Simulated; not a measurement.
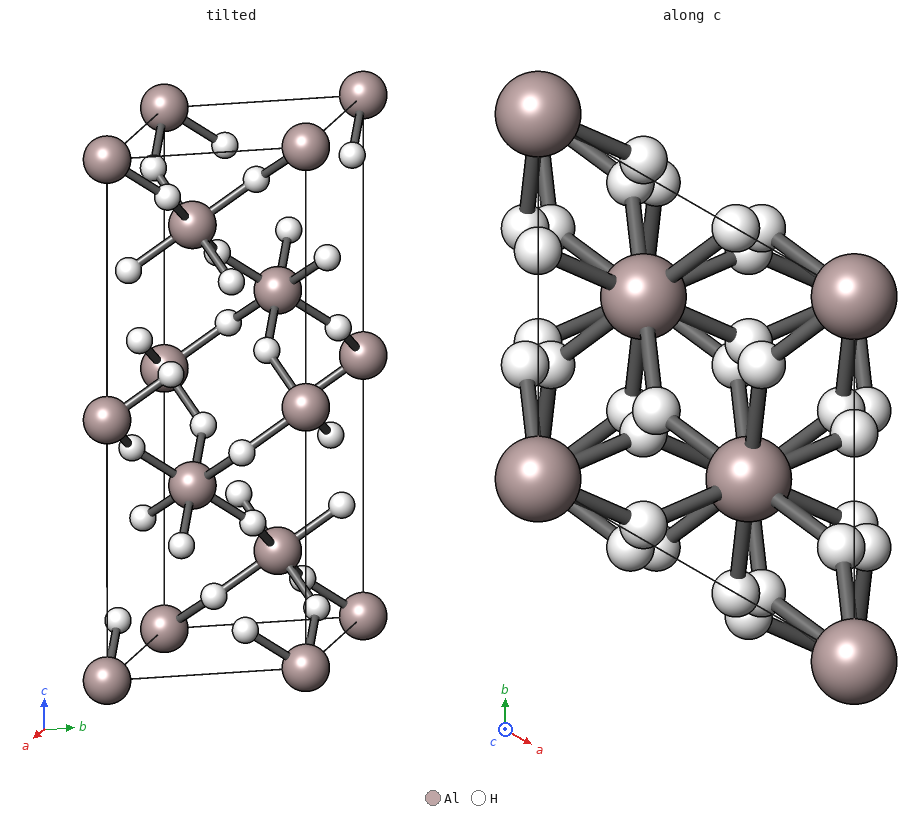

The figure gives a ball-and-stick picture of the atoms, viewed slightly off an axis and along the c axis. Atoms at the boundary of the conventional unit cell (the box) are drawn once for each face, edge or corner they touch. Cell: a = 4.49 Å, b = 4.49 Å, c = 11.84 Å, α = 90.00°, β = 90.00°, γ = 120.00°.

It derives from a structure as deposited in the Crystallography Open Database. Earlier steps of the study, as a rule a relaxation of our own, may have changed the cell and positions, so they can lie some per cent off the listed ones. It was run through an electronic-structure code as a DFT input.

Describe the crystal.

Answer. The formula is AlH3. It takes space group R-3c (No. 167) on a rhombohedral (trigonal R) lattice. Cell content 6 Al, 18 H; Z = 6. Each Al atom is coordinated by six H in an octahedral arrangement at about 1.7 Å. The coordination shell of H holds two Al in a bent arrangement at about 1.7 Å. The bonds build a three-dimensional framework.

Calculation details: DFT PBE, scalar-relativistic, plane waves, PAW; plane waves up to 420 eV, k-points about 0.28 Å⁻¹ apart, Gaussian smearing of 0.02 eV, no spin polarisation.

Predict the gap.

Answer. A semiconductor at this level, with a gap of 2.15 eV, indirect.

What net charge does each kind of atom have (Bader)?

Answer. Al +2.30 e; H -0.77 e.

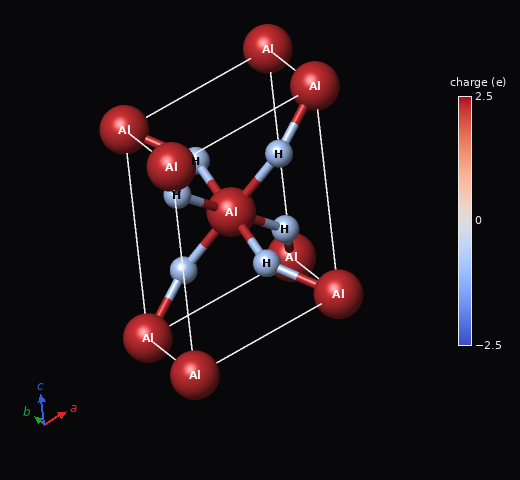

The atoms coloured by those charges. The run's cell of 8 atoms is drawn in a reduced setting, so axes and origin can differ from the first picture.

Has the structure come to rest?

Answer. Yes. All forces vanish to within 0.01 eV/Å. The pressure is 0.0 GPa, close to zero.

The PBE single point behind this (8 atoms in its input) took 62 s of wall time on one thread of Arm Neoverse V2, with a peak memory of 0.34 GiB. Launch command: `dft run input.yaml --threads 1 --pin off --max-ram 2560MiB --backend cpu --events-out ev --progress --plain --runs-dir out`. The host was shared with other jobs. The program was a development build.
